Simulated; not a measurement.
System: Ga₃Ni₂.

Input file:

```
crystal:
  lattice:
    - [4.0924772536, 0.0, 0.0]
    - [-2.0462386268, 3.544189266, 0.0]
    - [0.0, 0.0, 4.8796205915]
  atoms:
    - { symbol: Ga, position: [0.0, 0.0, 0.0] }
    - { symbol: Ga, position: [0.3333333333, 0.6666666667, 0.6398847811] }
    - { symbol: Ga, position: [0.6666666667, 0.3333333333, 0.3601152189] }
    - { symbol: Ni, position: [0.3333333333, 0.6666666667, 0.1410680943] }
    - { symbol: Ni, position: [0.6666666667, 0.3333333333, 0.8589319057] }
basis:
  ecutwfc: 420
kpoints:
  mp_grid: { grid: [12, 12, 8] }
hamiltonian:
  xc: pbe
scf:
  occupations: { method: gaussian, width: 0.1 }
output:
  forces: true
  stress: true
  eigenvalues: true
  write_density: true
  write_potential: true
  elf: true
  volumetric_format: npy
relax:
  adjacent_minimum: "off"
  f_tol: 0.01
  max_steps: 80
  cell: { stress_tol: 0.05 }
```

Command:

```sh
dft run input.yaml --threads 2 --pin off --max-ram 5120MiB --backend cpu --events-out ev --progress --plain --runs-dir out
```

Below, planes, directions and counts refer to the conventional cell (a = 4.08 Å, b = 4.08 Å, c = 4.92 Å, α = 90.00°, β = 90.00°, γ = 120.00°).

The fields are those of the relaxed geometry.

Space group P-3m1; computed without spin polarisation.

All numbers below come from an electronic-structure code, DFT PBE, scalar-relativistic, plane waves, PAW.

What can the converged valence pseudo-density and electron localisation function tell about the bonding?

Ga–Ni (2.47 Å): ρ at the midpoint is about 0.34 e/Å³; the ELF is about 0.30 at the midpoint.

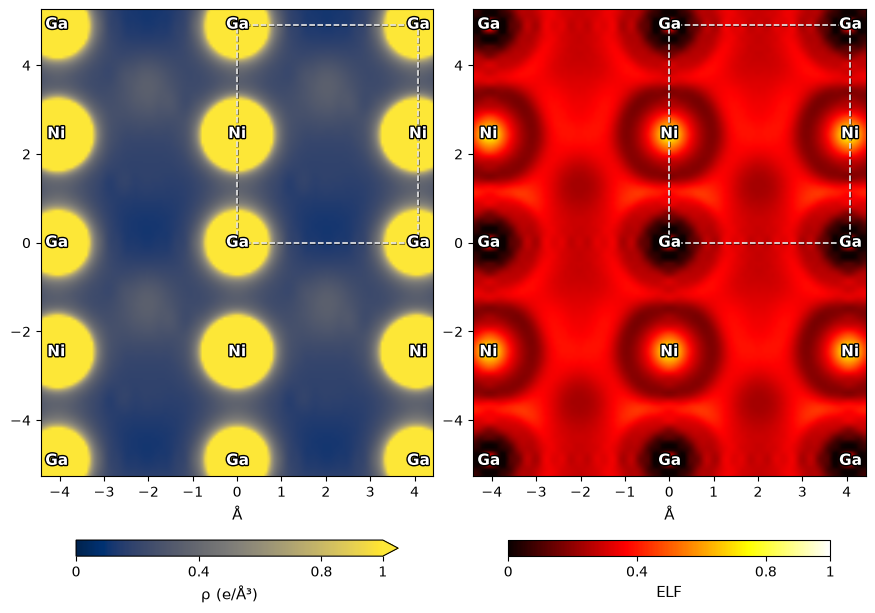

Computed valence pseudo-density and electron localisation function on the (100) plane of the conventional cell, in this order. 

Core electrons are frozen (PAW), and the valence fields are smoothed inside the atomic spheres.

Time and hardware: a run of the PBE cell relaxation behind this (5 atoms in its input) took 57 s on 2 threads of Intel Xeon Platinum 8375C (Ice Lake), with a peak memory of 0.75 GiB. The host was shared with other jobs. The program was a development build.
